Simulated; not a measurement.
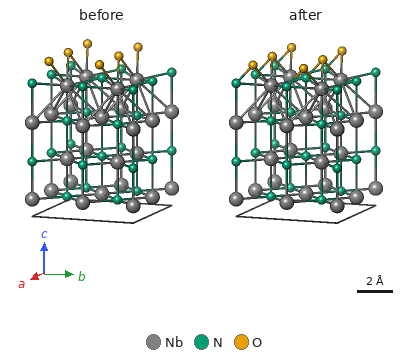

The structure of a slab of composition Nb$_{4}$N$_{4}$O (cut from the Fm-3m phase) before (left) and after (right) a constrained relaxation, at one scale.

Style: ball-and-stick. Shown: the 2 × 2 repeat of the cell, outlined in the plane, without the vacuum, slightly off an axis.

Case: O over the place (0/3, 1/3) of the surface cell, its height relaxed. The slab is the (1 0 0) face of NbN with O on it. 8 atoms are held fixed.

Computed with DFT PBEsol, scalar-relativistic, plane waves, PAW. (plane-wave cutoff 420 eV; k-point mesh 9 × 9 × 1; occupations gaussian; smearing width 0.1 eV; no spin polarisation; dipole correction; atoms relaxed in a fixed cell; force threshold 0.02 eV/Å; at most 25 steps)

What changed between the two?

Answer. After 4 geometry steps the energy has fallen by 0.311 eV per cell of the calculation. Largest force component left free by the constraints: 2.5 eV/Å at the start, 0.00044 eV/Å at the end. The O atom moves most: 0.22 Å along the normal (−c). Nb and N stay in place. The lattice vectors keep their values. Some distances before and after: N–O 1.692 → 1.524 Å, Nb–O 2.306 → 2.156 Å. Bond angles that change, for instance: Nb–O–Nb 84.4° → 91.8°.

Limits of the set-up: the periodic images lie only 3.1 Å apart, so the values are limited by the cell's size.

Timing: the PBEsol relaxation behind this (9 atoms in its input) took 49 s of wall time on 2 threads of Intel Xeon Platinum 8488C (Sapphire Rapids), with a peak memory of 0.67 GiB. The command was `dft run input.yaml --threads 2 --pin off --max-ram 5120MiB --backend cpu --events-out ev --progress --plain --runs-dir out`. The host was shared, and the program was a development build.
